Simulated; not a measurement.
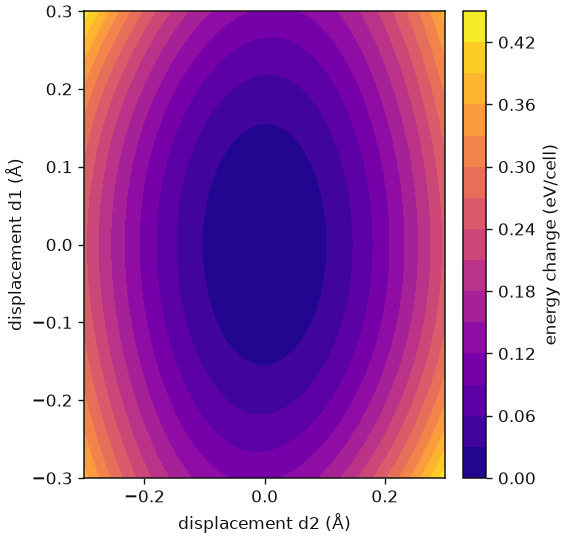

Plotted: map of the energy change over displacement d2 and displacement d1.

Calculation: one atom of a crystal moved over a plane, all else fixed, by plane-wave density functional theory with PAW datasets, free energies less that of the undisturbed cell, pressure positive in compression. Level: PBEsol, no spin polarisation.

> For which of these solids was it computed?
A. HgPt, P4/mmm (No. 123), 16.9 Å³/atom, moved atom 2, direction 1 [1.0, 0.0, 0.0], direction 2 [0.0, 0.0, 1.0]
B. MgI₂, P-3m1 (No. 164), 34.2 Å³/atom, moved atom 1, direction 1 [0.0, 1.0, 0.0], direction 2 [0.0, 0.0, 1.0]
C. SrTl, Pm-3m (No. 221), 32.8 Å³/atom, moved atom 1, direction 1 [0.70711, 0.70711, 0.0], direction 2 [0.0, 0.0, 1.0]

B, MgI₂: energy change from 0.0000 eV/cell to 0.4357 eV/cell. The others give: SrTl, energy change from 0.0000 eV/cell to 0.1903 eV/cell; HgPt, energy change from 0.0000 eV/cell to 0.7480 eV/cell.

For HgPt, limits of the calculation: reference crystal is not relaxed.

For MgI₂, limits of the calculation: reference crystal is not relaxed.

For SrTl, limits of the calculation: reference crystal is not relaxed.

Run times: 31 of the runs behind this (PBEsol single point; inputs of 2 to 3 atoms) took 4.1 s to 1.9 min of wall time each (median 21 s), on one thread of various Arm Neoverse processors. The hosts were shared, so the times are rough. The program was a development build.
